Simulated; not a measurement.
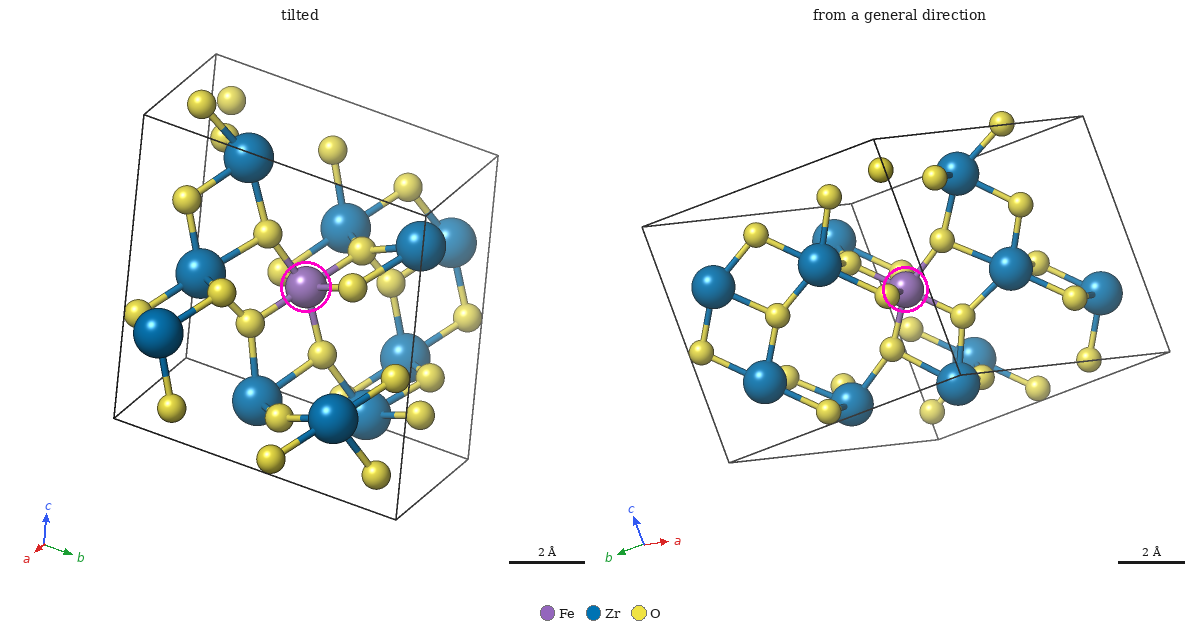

Ball-and-stick representation of a periodic structure, projected slightly off an axis and from a general direction. Lines trace the edges of the supercell. The host is ZrO$_{2}$, in a cell of 30 sites, and the cell carries a charge of +1. A ring marks the defect's site.

**Which defect is modelled here, and what are its neighbours?**

Iron on a zirconium site (a substitutional impurity). It is bonded to six O in a distorted octahedral arrangement at about 1.9 Å. Some metal-metal contacts may not be counted.

Computational set-up: DFT PBE, scalar-relativistic, plane waves, PAW, a cutoff energy of 420 eV, a 2×2×2 k-point grid, Gaussian smearing of 0.01 eV, collinear spins.

**Is the defect magnetic?**

Yes, a net moment of 3.0 μB per cell in this solution.

The atoms were relaxed in the host's cell with DFT PBE, scalar-relativistic, plane waves, PAW.

The PBE relaxation behind this (30 atoms in its input) took 3.8 min of wall time on 4 threads of Intel Xeon Platinum 8488C (Sapphire Rapids), with a peak memory of 1.8 GiB. The machine was shared, and the program was a development build.
